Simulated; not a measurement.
**Run report: SrGd2Al2O7, single-point calculation (part 2 of 2)**

The same run, continued: SrGd2Al2O7 (I4/mmm, 12 atoms in the cell); DFT PBE+U, scalar-relativistic, plane waves, PAW, Ueff = 5 eV on Gd f, spin-polarised; cutoff 420 eV, 6×6×6 k-mesh, Gaussian smearing of 0.1 eV, collinear spins. The structure derives from a Materials Project entry.

Geometry of the input (Å; fractional positions):
```
-1.8783  1.8783  9.9620
1.8783  -1.8783  9.9620
1.8783  1.8783  -9.9620
Al 0.0951  0.0951  -0.0000
Al 0.9049  0.9049  -0.0000
Gd 0.6817  0.6817  0.0000
Gd 0.3183  0.3183  -0.0000
O  0.3955  0.8955  0.5000
O  0.8955  0.3955  0.5000
O  0.6045  0.1045  0.5000
O  0.1045  0.6045  0.5000
O  0.7962  0.7962  0.0000
O  0.2038  0.2038  0.0000
O  0.0000  0.0000  0.0000
Sr 0.5000  0.5000  0.0000
```

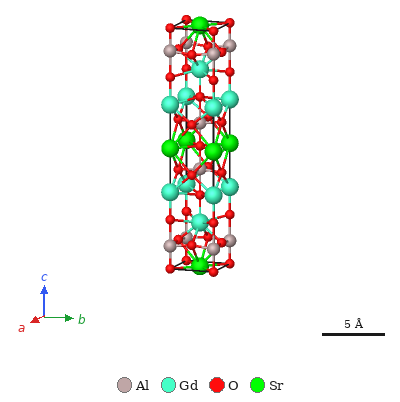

The structure (ball-and-stick view of the cell 2 times as large as that of the calculation, set on its symmetry axes, seen slightly off an axis). An atom can appear more than once, as a periodic image.

**Output, continued**
```
--- Per-component energies (eV) ---
  E_band       = 62.726694
  E_kinetic    = 2348.065256
  E_local      = -6730.722679  (includes V_loc(G=0)·N_el)
  E_nonlocal   = 1127.399595
  E_hartree    = 2629.115647
  E_xc         = -1249.518061
  E_vxc        = -1403.210938  (∫ρ·V_xc dr)
  E_hubbard    = 0.266640  (on-site DFT+U / exact-exchange correction)
  E_vhub       = -34.694175  (the Hubbard potential's part of the band-sum identity)
  E_paw        = -17632.515794  (= ΣΔE_a)
  E_vpaw       = -502.356730  (= ΣTr[D̂ρ^β])
  E_aug_tail   = 0.017358  (compensation charges beyond the density's cutoff)
  E_ewald      = -7768.381213
  E_smearing   = -0.000000  (= −TS)
  E_closure    = -0.000000  (closes the sum)
  Σ components = -27276.273251   (vs F -27276.273251, Δ=0.00e0)
--- Forces (eV/Å), atoms counted from 1 ---
  atom   1  Al     0.00000000     0.00000000    -0.04005838
  atom   2  Al    -0.00000000    -0.00000000     0.04005838
  atom   3  Gd     0.00000000     0.00000000    -0.06617810
  atom   4  Gd     0.00000000     0.00000000     0.06617810
  atom   5  O      0.00000000    -0.00000000    -0.02739607
  atom   6  O      0.00000000    -0.00000000    -0.02739607
  atom   7  O      0.00000000    -0.00000000     0.02739607
  atom   8  O     -0.00000000    -0.00000000     0.02739607
  atom   9  O      0.00000000     0.00000000    -0.01603364
  atom  10  O      0.00000000     0.00000000     0.01603364
  atom  11  O      0.00000000     0.00000000     0.00000000
  atom  12  Sr     0.00000000    -0.00000000     0.00000000
  max |Σ_I F_I| component: 3.47e-18 eV/Å
--- Stress (GPa, compression-positive) ---
       -1.631756       0.000000       0.000000
        0.000000      -1.631756      -0.000000
        0.000000      -0.000000      -1.482476
  P = ⅓ Tr σ = -1.5820 GPa (-15.820 kbar)
--- Band table (eV; the first three rows and the last of 60) ---
  k-point 0 ↑: bands = ["-32.2989", "-32.2749", "-21.6877", "-10.2778", "-10.0687", "-9.6519", "-9.6519", "-9.5664", "-9.5664", "-7.0412", "-6.6812", "-5.4216", "-5.3290", "-5.3191", "-5.0121", "-4.5403", "-3.6191", "-3.6191", "-3.5449", "5.4348", "5.4521", "5.4521", "5.4742", "5.4742", "5.5309", "5.5309", "5.5592", "5.5592", "5.5756", "5.5970", "5.6045", "5.6130", "5.6406", "6.3270", "6.3270", "6.3323", "6.3323", "6.5681", "7.1770", "8.3664", "8.7262", "8.8460", "8.9887", "9.0039", "9.0039", "9.6514", "9.6514", "9.9598", "9.9598", "10.1802", "10.1802", "10.3296", "10.4276", "10.4276", "14.7320", "15.0337", "15.5501", "16.1465", "16.3789", "16.4894", "16.7666", "17.1040", "17.1040", "17.4662", "17.6235", "18.7779"]
  k-point 1 ↑: bands = ["-32.2887", "-32.2708", "-21.6707", "-10.1644", "-10.1536", "-9.7935", "-9.7710", "-9.6760", "-9.6165", "-6.7752", "-6.4933", "-5.5462", "-5.4900", "-5.4328", "-4.9003", "-4.5957", "-3.6437", "-3.5946", "-3.3165", "5.1997", "5.2885", "5.4775", "5.4967", "5.5103", "5.5256", "5.5425", "5.5455", "5.5808", "5.5998", "5.6077", "5.6179", "5.6324", "5.6349", "5.8444", "5.8502", "6.8613", "6.9667", "6.9957", "7.4185", "8.1783", "8.3774", "8.4243", "8.5197", "8.5444", "8.7698", "9.2353", "9.4203", "9.7440", "9.8288", "10.0351", "10.2093", "10.2777", "10.3172", "10.3707", "15.1980", "15.5697", "16.3665", "16.4402", "17.0078", "17.1645", "17.4476", "17.5880", "17.7385", "17.9754", "18.1882", "18.8817"]
  k-point 2 ↑: bands = ["-32.2686", "-32.2627", "-21.6382", "-10.1488", "-10.0553", "-9.9995", "-9.9255", "-9.8884", "-9.6608", "-6.3588", "-6.0386", "-5.7696", "-5.6438", "-5.4512", "-4.9004", "-4.8314", "-3.7225", "-3.7177", "-3.4216", "4.2275", "4.5493", "5.5183", "5.5426", "5.5580", "5.5680", "5.5710", "5.5731", "5.5908", "5.6130", "5.6167", "5.6173", "5.6317", "5.6459", "5.7127", "5.7490", "7.0988", "7.2268", "7.4866", "7.7529", "8.1928", "8.1952", "8.4588", "8.4602", "8.5420", "8.7070", "8.9250", "8.9296", "9.6063", "9.9382", "10.1036", "10.2452", "10.3655", "10.3941", "10.6879", "15.6709", "16.5076", "16.7448", "17.3305", "17.3714", "17.8279", "17.8607", "17.8871", "18.2794", "18.4874", "19.0392", "19.2066"]
  k-point 29 ↓: bands = ["-29.2358", "-29.2027", "-21.6880", "-8.7032", "-8.5518", "-7.4456", "-7.4456", "-7.3343", "-7.3343", "-6.8445", "-6.1488", "-5.3335", "-5.3227", "-5.1351", "-4.9055", "-4.4054", "-3.6193", "-3.6193", "-3.4379", "6.2014", "6.2014", "6.2496", "6.2496", "6.5142", "7.2813", "7.8553", "8.6322", "8.9298", "8.9414", "8.9414", "9.5591", "9.5591", "9.7546", "9.7712", "9.7712", "9.8610", "10.1792", "10.1792", "10.3784", "10.3784", "14.5010", "15.2808", "15.8272", "15.8277", "15.8503", "15.8503", "15.8568", "15.8950", "15.9514", "15.9514", "15.9922", "15.9922", "16.0418", "16.0725", "16.0725", "16.3058", "16.3102", "17.0508", "17.1171", "17.2859", "17.6837", "17.6879", "17.9869", "18.3703", "18.3703", "18.4370"]
Occupation matrices written to [file]
--- Löwdin populations: 12 sites ---
  site symbol       q [e]    m [muB]
     0     Al      1.9501     0.0012
     1     Al      1.9501     0.0012
     2     Gd     16.9202     7.0400
     3     Gd     16.9202     7.0400
     4      O      6.8013    -0.0101
     5      O      6.8013    -0.0101
     6      O      6.8013    -0.0101
     7      O      6.8013    -0.0101
     8      O      6.6875    -0.0227
     9      O      6.6875    -0.0227
    10      O      7.0025    -0.0002
    11     Sr      8.1047    -0.0002
  spilling = 0.006082 (of n_electrons = 94.000000)
--- Occupation matrices: 2 shells (run DFT+U table (all-electron-ortho-atomic); ε = 4.39e-5) ---
  Gd2 f_4F: site group C4v (4mm)
  Gd2 f_4F up     Tr n = 6.9959  λ = 0.999 0.999 0.999 0.999 1.000 1.000 1.000  [z3 1.00 A1(1.00) | z(x2-y2) 1.00 B1(1.00) | 2× x(x2-3y2) 0.30 E(1.00) | 3× xyz 0.33 E(0.67)]
  Gd2 f_4F dn     Tr n = 0.0496  λ = 0.004 0.004 0.004 0.009 0.009 0.010 0.010  [xyz 1.00 B2(1.00) | 2× x(x2-3y2) 0.38 E(1.00) | 2× xz2 0.38 E(1.00) | z3 1.00 A1(1.00) | z(x2-y2) 1.00 B1(1.00)]
  Gd3 f_4F: site group C4v (4mm)
  Gd3 f_4F up     Tr n = 6.9959  λ = 0.999 0.999 0.999 0.999 1.000 1.000 1.000  [z3 1.00 A1(1.00) | z(x2-y2) 1.00 B1(1.00) | 2× x(x2-3y2) 0.30 E(1.00) | 3× xyz 0.33 E(0.67)]
  Gd3 f_4F dn     Tr n = 0.0496  λ = 0.004 0.004 0.004 0.009 0.009 0.010 0.010  [xyz 1.00 B2(1.00) | 2× x(x2-3y2) 0.38 E(1.00) | 2× xz2 0.38 E(1.00) | z3 1.00 A1(1.00) | z(x2-y2) 1.00 B1(1.00)]
  Tr n, λ and their labels are of the run-group-symmetrised matrices; stabiliser: 16 of 32 elements of G0×{1,Θ} (closed), max defect 2.8e-15 at τ = 9.3e-6
```

**File populations.tsv**
```
# site	symbol	l	j	q_up	q_dn
# orbitals = lowdin
# n_electrons = 94.000000
# spilling = 0.006082
# projection_atom_Al: [Ne] 3s2 3p1
# projection_atom_Gd: [Kr 4d10] 4f7 5s2 5p6 5d1 6s2
# projection_atom_O: [He] 2s2 2p4
# projection_atom_Sr: [Ar 3d10] 4s2 4p6 5s2
0	Al	0_3S	-	0.260920	0.260395
0	Al	1_3P	-	0.714748	0.714085
1	Al	0_3S	-	0.260920	0.260395
1	Al	1_3P	-	0.714748	0.714085
2	Gd	0_5S	-	0.971709	0.973546
2	Gd	0_6S	-	0.162523	0.150954
2	Gd	1_5P	-	2.983290	2.977975
2	Gd	2_5D	-	0.865324	0.774863
2	Gd	3_4F	-	6.997234	0.062765
3	Gd	0_5S	-	0.971709	0.973546
3	Gd	0_6S	-	0.162523	0.150954
3	Gd	1_5P	-	2.983290	2.977975
3	Gd	2_5D	-	0.865324	0.774863
3	Gd	3_4F	-	6.997234	0.062765
4	O	0_2S	-	0.826719	0.826520
4	O	1_2P	-	2.568926	2.579180
5	O	0_2S	-	0.826719	0.826520
5	O	1_2P	-	2.568926	2.579180
6	O	0_2S	-	0.826719	0.826520
6	O	1_2P	-	2.568926	2.579180
7	O	0_2S	-	0.826719	0.826520
7	O	1_2P	-	2.568926	2.579180
8	O	0_2S	-	0.857441	0.857862
8	O	1_2P	-	2.474966	2.497229
9	O	0_2S	-	0.857441	0.857862
9	O	1_2P	-	2.474966	2.497229
10	O	0_2S	-	0.844946	0.844783
10	O	1_2P	-	2.656241	2.656564
11	Sr	0_4S	-	0.945584	0.945489
11	Sr	0_5S	-	0.135177	0.135479
11	Sr	1_4P	-	2.971517	2.971486
```

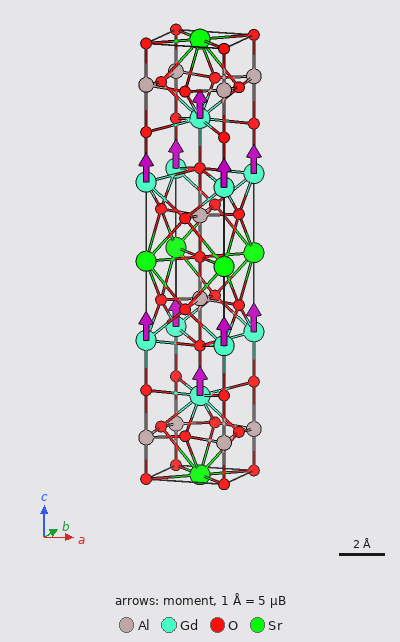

Magnetic moments of the sites as pink arrows (ball-and-stick view of the cell 2 times as large as that of the calculation, set on its symmetry axes, seen slightly off an axis); small moments hardly show. The run is collinear, so the axis drawn is arbitrary. Site moments: Gd3, Gd4 (6.85 μB). They are counted near the atoms and needn't add up to the moment of the cell. Atoms are counted from 1 in the order of the input.

Timing: the PBE+U single point behind this (12 atoms in its input) took 11 s of wall time on 8 threads of Arm Neoverse V2, with a peak memory of 1.2 GiB. Command: `dft run input.yaml --threads 8 --pin off --max-ram 14336MiB --backend cpu --events-out ev --progress --plain --runs-dir out`. The host was shared, and the program was a development build.
